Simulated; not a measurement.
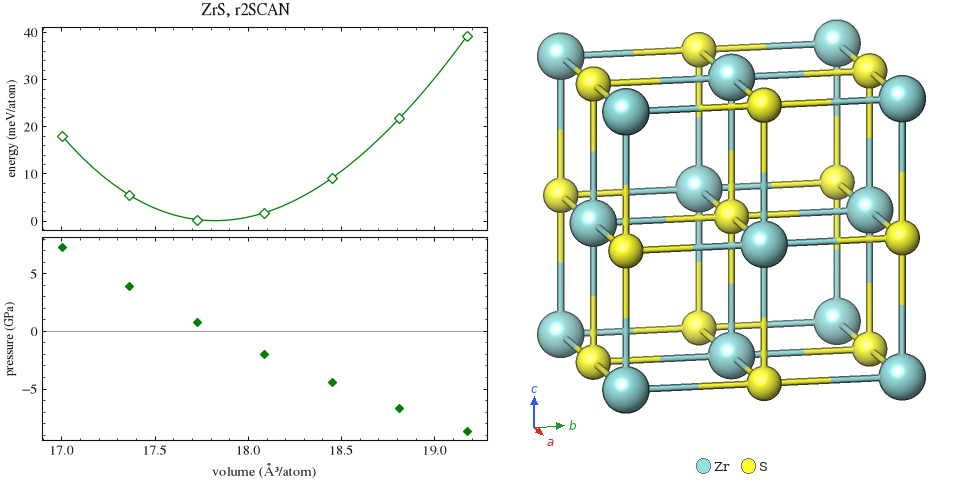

Calculation: plane-wave DFT, no spin polarisation; energies at scaled volumes of the given cell, shape and fractions fixed, counted from the fit's minimum, third-order Birch-Murnaghan fit. Level: r2SCAN.

- k mesh: 9×9×9
- occupations: Fermi–Dirac
- smearing width: 0.05 eV
- potentials: built-in PAW
- wave cutoff: 500 eV
- density cutoff: 2000 eV

Starting cell:
```cif
data_structure
_symmetry_space_group_name_H-M 'P 1'
_symmetry_Int_Tables_number 1
_cell_length_a 3.7123
_cell_length_b 3.7123
_cell_length_c 3.7123
_cell_angle_alpha 60.000
_cell_angle_beta 60.000
_cell_angle_gamma 60.000
_cell_volume 36.18
loop_
_atom_site_label
_atom_site_type_symbol
_atom_site_fract_x
_atom_site_fract_y
_atom_site_fract_z
_atom_site_occupancy
Zr1 Zr 0.00000 0.00000 0.00000 1
S1 S 0.50000 0.50000 0.50000 1
```

Caption: Energy and pressure against volume for ZrS, space group Fm-3m (No. 225). The conventional cell is drawn beside the plot.

A third-order Birch–Murnaghan fit gives V0 = 17.82 Å³/atom, B0 = 140 GPa and B′ = 4.5. The energy is 18.01 meV/atom at volume 17.00 Å³/atom and 39.05 meV/atom at 19.17 Å³/atom; the lowest computed point is at volume 17.73 Å³/atom (0.23 meV/atom). The pressure falls from 7.33 GPa at volume 17.00 Å³/atom to −8.67 GPa at 19.17 Å³/atom, and changes sign near 17.83 Å³/atom.

Time and hardware: a run of the r2SCAN equation of state behind this (2 atoms in its input) needed 27 s of wall time on 2 threads of Arm Neoverse N1. The host was shared, so the time is rough. The program was a development build.
